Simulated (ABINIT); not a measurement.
# Run report: TiAu, geometry relaxation (part 4 of 4)

Continued. System: TiAu (P-6m2, 2 atoms in the cell). Method: Kohn-Sham DFT of a periodic cell, PBEsol, JTH PAW PBE v2.0, no spin polarisation (ABINIT 10.8.3); cutoff 544.23 eV, 10×10×6 k-mesh, fermi-dirac of 0.05 eV. The structure derives from a Materials Project entry.

Geometry of the input (Å; fractional positions):
```
2.9865  0.0000  0.0000
-1.4932  2.5864  0.0000
0.0000  0.0000  4.5540
Au 0.3333  0.6667  0.5000
Ti 0.0000  0.0000  0.0000
```

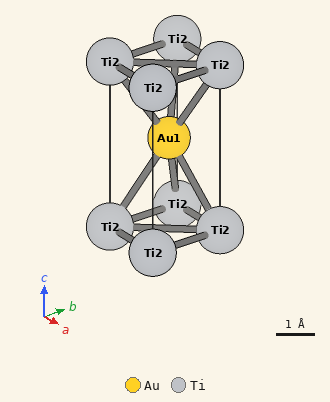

Figure 1. The geometry at step 4 of the log (ball-and-stick view of the cell of the calculation, seen slightly off an axis; atoms are numbered from 1 in the order of the input).

## What the program printed, continued
```
 Cartesian coordinates (xcart) [bohr]
 -1.83631239064274E-10  3.16624044985174E+00  4.31141809461255E+00
 -2.16022188137243E-10  2.29275943209851E-09  2.93293152668501E-09
 Reduced coordinates (xred)
  3.33333333535318E-01  6.66666667149418E-01  5.00000000340135E-01
  2.01984873271499E-10  4.82751172370399E-10  3.40135364318428E-10
 Cartesian forces (fcart) [Ha/bohr]; max,rms= 5.66949E-29 3.27328E-29 (free atoms)
 -0.00000000000000E+00  5.66948987345605E-29 -0.00000000000000E+00
 -0.00000000000000E+00 -5.66948987345605E-29 -0.00000000000000E+00
 Gradient of E wrt nuclear positions in reduced coordinates (gred)
  0.00000000000000E+00 -2.69264522315439E-28 -0.00000000000000E+00
  0.00000000000000E+00  2.69264522315439E-28  0.00000000000000E+00
 Scale of Primitive Cell (acell) [bohr]
  5.48408932415040E+00  5.48408932412714E+00  8.62283618335923E+00
 Real space primitive translations (rprimd) [bohr]
  5.48408932415040E+00  0.00000000000000E+00  0.00000000000000E+00
 -2.74204466202661E+00  4.74936067133847E+00  0.00000000000000E+00
  0.00000000000000E+00  0.00000000000000E+00  8.62283618335923E+00
 Unitary Cell Volume (ucvol) [Bohr^3]=  2.24589685489082E+02
 Angles (23,13,12)= [degrees]
  9.00000000000000E+01  9.00000000000000E+01  1.19999999999554E+02
 Lengths [Bohr]
  5.48408932415040E+00  5.48408932412714E+00  8.62283618335923E+00
 Stress tensor in cartesian coordinates (strten) [Ha/bohr^3]
  1.71181309241777E-05 -2.83308910173574E-13  0.00000000000000E+00
 -2.83308910173574E-13  1.71181309103381E-05  0.00000000000000E+00
  0.00000000000000E+00  0.00000000000000E+00  1.70132989272542E-05
 Total energy (etotal) [Ha]= -9.28060255894123E+01

 Difference of energy with previous step (new-old):
           Absolute (Ha)=-2.65319E-05
           Relative     =-2.85885E-07

--- Iteration: ( 8/60) Internal Cycle: (1/1)
--------------------------------------------------------------------------------

---SELF-CONSISTENT-FIELD CONVERGENCE--------------------------------------------

--- !BeginCycle
iteration_state: {dtset: 1, itime: 8, icycle: 1, }
solver: {iscf: 17, nstep: 100, nline: 4, wfoptalg: 10, }
tolerances: {tolvrs: 1.00E-09, }
...

     iter   Etot(hartree)      deltaE(h)  residm     nres2
 ETOT  1  -92.806222192808    -9.281E+01 1.219E-01 9.808E-02
 ETOT  2  -92.806251171296    -2.898E-05 4.446E-03 9.034E-02
 ETOT  3  -92.806022684740     2.285E-04 4.772E-04 4.509E-03
 ETOT  4  -92.806030244543    -7.560E-06 8.262E-05 5.373E-04
 ETOT  5  -92.806032368466    -2.124E-06 6.133E-06 1.865E-04
 ETOT  6  -92.806032794405    -4.259E-07 3.786E-06 6.820E-05
 ETOT  7  -92.806032667072     1.273E-07 2.082E-05 1.677E-05
 ETOT  8  -92.806032674672    -7.600E-09 1.625E-06 2.090E-06
 ETOT  9  -92.806032695480    -2.081E-08 3.320E-06 2.137E-07
 ETOT 10  -92.806032699078    -3.598E-09 1.406E-06 1.947E-07
 ETOT 11  -92.806032699040     3.854E-11 2.397E-06 5.089E-09
 ETOT 12  -92.806032699217    -1.772E-10 8.226E-07 7.935E-09
 ETOT 13  -92.806032699225    -7.802E-12 1.461E-06 8.058E-10

 At SCF step   13       nres2   =  8.06E-10 < tolvrs=  1.00E-09 =>converged.

 Cartesian components of stress tensor (hartree/bohr^3)
  sigma(1 1)=  2.47695346E-06  sigma(3 2)=  0.00000000E+00
  sigma(2 2)=  2.47695345E-06  sigma(3 1)=  0.00000000E+00
  sigma(3 3)=  4.32262006E-06  sigma(2 1)= -2.85080071E-13

--- !ResultsGS
iteration_state: {dtset: 1, itime: 8, icycle: 1, }
comment   : Summary of ground state results
lattice_vectors:
- [  5.4719770,   0.0000000,   0.0000000, ]
- [ -2.7359885,   4.7388711,   0.0000000, ]
- [  0.0000000,   0.0000000,   8.6317870, ]
lattice_lengths: [   5.47198,    5.47198,    8.63179, ]
lattice_angles: [ 90.000,  90.000, 120.000, ] # degrees, (23, 13, 12)
lattice_volume:   2.2383081E+02
convergence: {deltae: -7.802E-12, res2:  8.058E-10, residm:  1.461E-06, diffor: null, }
etotal    :  -9.28060327E+01
entropy   :   0.00000000E+00
fermie    :   3.01943896E-01
cartesian_stress_tensor: # hartree/bohr^3
- [  2.47695346E-06,  -2.85080071E-13,   0.00000000E+00, ]
- [ -2.85080071E-13,   2.47695345E-06,   0.00000000E+00, ]
- [  0.00000000E+00,   0.00000000E+00,   4.32262006E-06, ]
pressure_GPa:  -9.0975E-02
xred      :
- [  3.3333E-01,   6.6667E-01,   5.0000E-01, Au]
- [  2.0198E-10,   4.8275E-10,   3.4014E-10, Ti]
cartesian_forces: # hartree/bohr
- [ -0.00000000E+00,  -1.42050985E-29,  -0.00000000E+00, ]
- [ -0.00000000E+00,   1.42050985E-29,  -0.00000000E+00, ]
force_length_stats: {min:   1.42050985E-29, max:   1.42050985E-29, mean:   1.42050985E-29, }
...

 Integrated electronic density in atomic spheres:
 ------------------------------------------------
 Atom  Sphere_radius  Integrated_density
    1        2.50870          9.58309199
    2        2.30803         10.17425666

---OUTPUT-----------------------------------------------------------------------

 Cartesian coordinates (xcart) [bohr]
 -1.83225362975296E-10  3.15924738803016E+00  4.31589351692023E+00
 -2.15545074493980E-10  2.28769556891294E-09  2.93597602547715E-09
 Reduced coordinates (xred)
  3.33333333535318E-01  6.66666667149418E-01  5.00000000340135E-01
  2.01984873271499E-10  4.82751172370399E-10  3.40135364318428E-10
 Cartesian forces (fcart) [Ha/bohr]; max,rms= 1.42051E-29 8.20132E-30 (free atoms)
 -0.00000000000000E+00 -1.42050985270847E-29 -0.00000000000000E+00
 -0.00000000000000E+00  1.42050985270847E-29 -0.00000000000000E+00
 Gradient of E wrt nuclear positions in reduced coordinates (gred)
  0.00000000000000E+00  6.73161305788597E-29  0.00000000000000E+00
  0.00000000000000E+00 -6.73161305788597E-29 -0.00000000000000E+00
 Scale of Primitive Cell (acell) [bohr]
  5.47197698578374E+00  5.47197698576052E+00  8.63178702796850E+00
 Real space primitive translations (rprimd) [bohr]
  5.47197698578374E+00  0.00000000000000E+00  0.00000000000000E+00
 -2.73598849284339E+00  4.73887107861370E+00  0.00000000000000E+00
  0.00000000000000E+00  0.00000000000000E+00  8.63178702796850E+00
 Unitary Cell Volume (ucvol) [Bohr^3]=  2.23830813149649E+02
 Angles (23,13,12)= [degrees]
  9.00000000000000E+01  9.00000000000000E+01  1.19999999999554E+02
 Lengths [Bohr]
  5.47197698578374E+00  5.47197698576052E+00  8.63178702796850E+00
 Stress tensor in cartesian coordinates (strten) [Ha/bohr^3]
  2.47695346244220E-06 -2.85080070978868E-13  0.00000000000000E+00
 -2.85080070978868E-13  2.47695344854013E-06  0.00000000000000E+00
  0.00000000000000E+00  0.00000000000000E+00  4.32262005642045E-06
 Total energy (etotal) [Ha]= -9.28060326992245E+01

 Difference of energy with previous step (new-old):
           Absolute (Ha)=-7.10981E-06
           Relative     =-7.66094E-08

--- Iteration: ( 9/60) Internal Cycle: (1/1)
--------------------------------------------------------------------------------

---SELF-CONSISTENT-FIELD CONVERGENCE--------------------------------------------

--- !BeginCycle
iteration_state: {dtset: 1, itime: 9, icycle: 1, }
solver: {iscf: 17, nstep: 100, nline: 4, wfoptalg: 10, }
tolerances: {tolvrs: 1.00E-09, }
...

     iter   Etot(hartree)      deltaE(h)  residm     nres2
 ETOT  1  -92.806036644309    -9.281E+01 2.990E-04 1.785E-03
 ETOT  2  -92.806037513682    -8.694E-07 1.109E-05 1.996E-03
 ETOT  3  -92.806032662054     4.852E-06 2.457E-06 6.009E-05
 ETOT  4  -92.806032913167    -2.511E-07 6.859E-07 1.348E-05
 ETOT  5  -92.806032955399    -4.223E-08 1.226E-07 6.378E-06
 ETOT  6  -92.806032963101    -7.702E-09 6.363E-08 2.002E-06
 ETOT  7  -92.806032959298     3.804E-09 2.690E-07 2.678E-07
 ETOT  8  -92.806032959973    -6.757E-10 3.216E-08 6.808E-08
 ETOT  9  -92.806032960245    -2.714E-10 8.321E-08 1.867E-09
 ETOT 10  -92.806032960287    -4.206E-11 2.167E-08 2.553E-09
 ETOT 11  -92.806032960290    -3.354E-12 5.021E-08 1.581E-09
 ETOT 12  -92.806032960290     1.137E-13 1.274E-08 8.371E-11

 At SCF step   12       nres2   =  8.37E-11 < tolvrs=  1.00E-09 =>converged.

 Cartesian components of stress tensor (hartree/bohr^3)
  sigma(1 1)=  2.16539433E-07  sigma(3 2)=  0.00000000E+00
  sigma(2 2)=  2.16539419E-07  sigma(3 1)=  0.00000000E+00
  sigma(3 3)=  5.98736362E-07  sigma(2 1)= -2.85330445E-13

--- !ResultsGS
iteration_state: {dtset: 1, itime: 9, icycle: 1, }
comment   : Summary of ground state results
lattice_vectors:
- [  5.4718020,   0.0000000,   0.0000000, ]
- [ -2.7359010,   4.7387195,   0.0000000, ]
- [  0.0000000,   0.0000000,   8.6282602, ]
lattice_lengths: [   5.47180,    5.47180,    8.62826, ]
lattice_angles: [ 90.000,  90.000, 120.000, ] # degrees, (23, 13, 12)
lattice_volume:   2.2372505E+02
convergence: {deltae:  1.137E-13, res2:  8.371E-11, residm:  1.274E-08, diffor: null, }
etotal    :  -9.28060330E+01
entropy   :   0.00000000E+00
fermie    :   3.02179816E-01
cartesian_stress_tensor: # hartree/bohr^3
- [  2.16539433E-07,  -2.85330445E-13,   0.00000000E+00, ]
- [ -2.85330445E-13,   2.16539419E-07,   0.00000000E+00, ]
- [  0.00000000E+00,   0.00000000E+00,   5.98736362E-07, ]
pressure_GPa:  -1.0119E-02
xred      :
- [  3.3333E-01,   6.6667E-01,   5.0000E-01, Au]
- [  2.0198E-10,   4.8275E-10,   3.4014E-10, Ti]
cartesian_forces: # hartree/bohr
- [ -0.00000000E+00,   0.00000000E+00,  -0.00000000E+00, ]
- [ -0.00000000E+00,   0.00000000E+00,  -0.00000000E+00, ]
force_length_stats: {min:   0.00000000E+00, max:   0.00000000E+00, mean:   0.00000000E+00, }
...

 Integrated electronic density in atomic spheres:
 ------------------------------------------------
 Atom  Sphere_radius  Integrated_density
    1        2.50870          9.58575959
    2        2.30803         10.17405418

---OUTPUT-----------------------------------------------------------------------

 Cartesian coordinates (xcart) [bohr]
 -1.83219484409564E-10  3.15914635068587E+00  4.31413008544162E+00
 -2.15538181047780E-10  2.28762240506838E-09  2.93477641466111E-09
 Reduced coordinates (xred)
  3.33333333535318E-01  6.66666667149418E-01  5.00000000340135E-01
  2.01984873271499E-10  4.82751172370399E-10  3.40135364318428E-10
 Cartesian forces (fcart) [Ha/bohr]; max,rms= 0.00000E+00 0.00000E+00 (free atoms)
 -0.00000000000000E+00  0.00000000000000E+00 -0.00000000000000E+00
 -0.00000000000000E+00  0.00000000000000E+00 -0.00000000000000E+00
 Gradient of E wrt nuclear positions in reduced coordinates (gred)
  0.00000000000000E+00  0.00000000000000E+00 -0.00000000000000E+00
  0.00000000000000E+00  0.00000000000000E+00 -0.00000000000000E+00
 Scale of Primitive Cell (acell) [bohr]
  5.47180198397008E+00  5.47180198394687E+00  8.62826016501370E+00
 Real space primitive translations (rprimd) [bohr]
  5.47180198397008E+00  0.00000000000000E+00  0.00000000000000E+00
 -2.73590099193656E+00  4.73871952259736E+00  0.00000000000000E+00
  0.00000000000000E+00  0.00000000000000E+00  8.62826016501370E+00
 Unitary Cell Volume (ucvol) [Bohr^3]=  2.23725047295496E+02
 Angles (23,13,12)= [degrees]
  9.00000000000000E+01  9.00000000000000E+01  1.19999999999554E+02
 Lengths [Bohr]
  5.47180198397008E+00  5.47180198394687E+00  8.62826016501370E+00
 Stress tensor in cartesian coordinates (strten) [Ha/bohr^3]
  2.16539432617430E-07 -2.85330444614232E-13  0.00000000000000E+00
 -2.85330444614232E-13  2.16539418698009E-07  0.00000000000000E+00
  0.00000000000000E+00  0.00000000000000E+00  5.98736362055624E-07
 Total energy (etotal) [Ha]= -9.28060329602899E+01

 Difference of energy with previous step (new-old):
           Absolute (Ha)=-2.61065E-07
           Relative     =-2.81302E-09

 At Broyd/MD step   9, gradients are converged :
  max grad (force/stress) = 5.9874E-05 < tolmxf= 1.0000E-04 ha/bohr (free atoms)

================================================================================

 ----iterations are completed or convergence reached----

 Mean square residual over all n,k,spin=   22.492E-12; max=  12.742E-09
 reduced coordinates (array xred) for    2 atoms
       0.333333333535      0.666666667149      0.500000000340
       0.000000000202      0.000000000483      0.000000000340
 rms dE/dt=  3.1092E-28; max dE/dt=  5.3853E-28; dE/dt below (all hartree)
    1       0.000000000000      0.000000000000      0.000000000000
    2       0.000000000000      0.000000000000      0.000000000000

 cartesian coordinates (angstrom) at end:
    1     -0.00000000009696     1.67174825355620     2.28293932453795
    2     -0.00000000011406     0.00000000121056     0.00000000155302

 cartesian forces (hartree/bohr) at end:
    1     -0.00000000000000     0.00000000000000    -0.00000000000000
    2     -0.00000000000000     0.00000000000000    -0.00000000000000
 frms,max,avg= 0.0000000E+00 0.0000000E+00   0.000E+00  0.000E+00  0.000E+00 h/b

 cartesian forces (eV/Angstrom) at end:
    1     -0.00000000000000     0.00000000000000    -0.00000000000000
    2     -0.00000000000000     0.00000000000000    -0.00000000000000
 frms,max,avg= 0.0000000E+00 0.0000000E+00   0.000E+00  0.000E+00  0.000E+00 e/A
 length scales=  5.471801983970  5.471801983947  8.628260165014 bohr
              =  2.895552910526  2.895552910514  4.565878645970 angstroms
 Fermi (or HOMO) energy (eV) =   8.22273   Average Vxc (eV)= -11.70373
 Eigenvalues (   eV  ) for nkpt=  56  k points:
 kpt#   1, nband= 16, wtk=  0.00167, kpt=  0.0000  0.0000  0.0000 (reduced coord)
 -48.38296  -24.84100  -24.40769  -24.40769   -0.87542    1.82260    3.30308    3.30308
   4.48994    4.48994    7.09759    8.03016    9.15131    9.15131   10.72553   10.72553
 prteigrs : prtvol=0 or 1, do not print more k-points.

--- !EnergyTerms
iteration_state     : {dtset: 1, itime: 9, icycle: 1, }
comment             : Components of total free energy in Hartree
kinetic             :  1.67112743085193E+01
hartree             :  1.47160224794376E+01
xc                  : -6.25261971629679E+00
Ewald energy        : -7.93192536371211E+01
psp_core            :  6.23990709158337E+00
local_psp           : -4.72286992399061E+01
PAW spherical_terms :  2.32832204486379E+00
internal            : -9.28050466689200E+01
'-kT*entropy'       : -9.76247661174410E-04
total_energy        : -9.28060229165812E+01
total_energy_eV     : -2.52538053553645E+03
...

--- !EnergyTermsDC
iteration_state     : {dtset: 1, itime: 9, icycle: 1, }
comment             : '"Double-counting" decomposition of free energy'
band_energy         : -6.69671817124370E+00
Ewald energy        : -7.93192536371211E+01
psp_core            :  6.23990709158337E+00
xc_dc               : -1.37302086397250E+01
PAW spherical_terms :  7.01216643877667E-01
internal            : -9.28050567126288E+01
'-kT*entropy'       : -9.76247661174410E-04
total_energy_dc     : -9.28060329602899E+01
total_energy_dc_eV  : -2.52538080883969E+03
...

--- !EnergyTermsWithPAWCore
iteration_state     : {dtset: 1, itime: 9, icycle: 1, }
comment             : 'Components of total free energy, including PAW core contributions'
Total energy        : -1.98596910253723E+04
Total energy DC     : -1.98596910354160E+04
Total energy (eV)   : -5.40409723217247E+05
Total energy DC (eV): -5.40409723490551E+05
...

 Cartesian components of stress tensor (hartree/bohr^3)
  sigma(1 1)=  2.16539433E-07  sigma(3 2)=  0.00000000E+00
  sigma(2 2)=  2.16539419E-07  sigma(3 1)=  0.00000000E+00
  sigma(3 3)=  5.98736362E-07  sigma(2 1)= -2.85330445E-13

-Cartesian components of stress tensor (GPa)         [Pressure= -1.0119E-02 GPa]
- sigma(1 1)=  6.37081006E-03  sigma(3 2)=  0.00000000E+00
- sigma(2 2)=  6.37080965E-03  sigma(3 1)=  0.00000000E+00
- sigma(3 3)=  1.76154319E-02  sigma(2 1)= -8.39471151E-09

== END DATASET(S) ==============================================================
================================================================================

 -outvars: echo values of variables after computation  --------
            acell      5.4718019840E+00  5.4718019839E+00  8.6282601650E+00 Bohr
           etotal     -9.2806032960E+01
            fcart     -0.0000000000E+00  0.0000000000E+00 -0.0000000000E+00
                      -0.0000000000E+00  0.0000000000E+00 -0.0000000000E+00
            rprim      1.0000000000E+00  0.0000000000E+00  0.0000000000E+00
                      -4.9999999999E-01  8.6602540379E-01  0.0000000000E+00
                       0.0000000000E+00  0.0000000000E+00  1.0000000000E+00
           strten      2.1653943262E-07  2.1653941870E-07  5.9873636206E-07
                       0.0000000000E+00  0.0000000000E+00 -2.8533044461E-13
           xangst     -9.6955575677E-11  1.6717482536E+00  2.2829393245E+00
                      -1.1405789341E-10  1.2105576431E-09  1.5530167967E-09
             xred      3.3333333354E-01  6.6666666715E-01  5.0000000034E-01
                       2.0198487327E-10  4.8275117237E-10  3.4013536432E-10
 Calculation completed.
```

## Trajectory as extended XYZ (Å, eV, eV/Å), 9 frames, from step=0 to step=8
```
2
Lattice="2.9865 0.0000 0.0000 -1.4932 2.5864 0.0000 0.0000 0.0000 4.5540" Properties=species:S:1:pos:R:3:forces:R:3 step=0 energy=-2525.33528
Au    0.0000    1.7242    2.2770    0.0000   0.0000   0.0000
Ti    0.0000    0.0000    0.0000    0.0000   0.0000   0.0000
2
Lattice="2.9659 0.0000 0.0000 -1.4830 2.5686 0.0000 0.0000 0.0000 4.5197" Properties=species:S:1:pos:R:3:forces:R:3 step=1 energy=-2525.36167
Au    0.0000    1.7124    2.2599    0.0000   0.0000   0.0000
Ti    0.0000    0.0000    0.0000    0.0000   0.0000   0.0000
2
Lattice="2.9316 0.0000 0.0000 -1.4658 2.5388 0.0000 0.0000 0.0000 4.4707" Properties=species:S:1:pos:R:3:forces:R:3 step=2 energy=-2525.37661
Au    0.0000    1.6925    2.2353    0.0000   0.0000   0.0000
Ti    0.0000    0.0000    0.0000    0.0000   0.0000   0.0000
2
Lattice="2.9322 0.0000 0.0000 -1.4661 2.5394 0.0000 0.0000 0.0000 4.4790" Properties=species:S:1:pos:R:3:forces:R:3 step=3 energy=-2525.37712
Au    0.0000    1.6929    2.2395    0.0000   0.0000   0.0000
Ti    0.0000    0.0000    0.0000    0.0000   0.0000   0.0000
2
Lattice="2.9278 0.0000 0.0000 -1.4639 2.5355 0.0000 0.0000 0.0000 4.5033" Properties=species:S:1:pos:R:3:forces:R:3 step=4 energy=-2525.37835
Au    0.0000    1.6903    2.2517    0.0000   0.0000   0.0000
Ti    0.0000    0.0000    0.0000    0.0000   0.0000   0.0000
2
Lattice="2.9139 0.0000 0.0000 -1.4570 2.5235 0.0000 0.0000 0.0000 4.5434" Properties=species:S:1:pos:R:3:forces:R:3 step=5 energy=-2525.37989
Au    0.0000    1.6823    2.2717    0.0000   0.0000   0.0000
Ti    0.0000    0.0000    0.0000    0.0000   0.0000   0.0000
2
Lattice="2.9021 0.0000 0.0000 -1.4510 2.5133 0.0000 0.0000 0.0000 4.5630" Properties=species:S:1:pos:R:3:forces:R:3 step=6 energy=-2525.38061
Au    0.0000    1.6755    2.2815    0.0000   0.0000   0.0000
Ti    0.0000    0.0000    0.0000    0.0000   0.0000   0.0000
2
Lattice="2.8956 0.0000 0.0000 -1.4478 2.5077 0.0000 0.0000 0.0000 4.5677" Properties=species:S:1:pos:R:3:forces:R:3 step=7 energy=-2525.38080
Au    0.0000    1.6718    2.2839    0.0000   0.0000   0.0000
Ti    0.0000    0.0000    0.0000    0.0000   0.0000   0.0000
2
Lattice="2.8956 0.0000 0.0000 -1.4478 2.5076 0.0000 0.0000 0.0000 4.5659" Properties=species:S:1:pos:R:3:forces:R:3 step=8 energy=-2525.38081
Au    0.0000    1.6717    2.2829    0.0000   0.0000   0.0000
Ti    0.0000    0.0000    0.0000    0.0000   0.0000   0.0000
```

## Key numbers

- outcome: converged
- space group (tolerance 0.01 Å): P-6m2 (187)
- electrons treated: 23
- free energy: −2525.3808 eV
- Fermi energy: 8.223 eV
- gap on the k-point mesh: none (metallic)
- pressure: −0.01 GPa
- final volume: 33.15 Å³
- largest force (length of the vector) at the end: under 0.001 eV/Å
- final cell: a = 2.896 Å, b = 2.896 Å, c = 4.566 Å, α = 90.00°, β = 90.00°, γ = 120.00°
- hardware: 1 thread of Intel Xeon (Sapphire Rapids), 32 GiB of memory available, shared host
- wall time: 6.7 min
- peak memory: 0.14 GiB

Spin–orbit coupling is left out, which matters for Au.
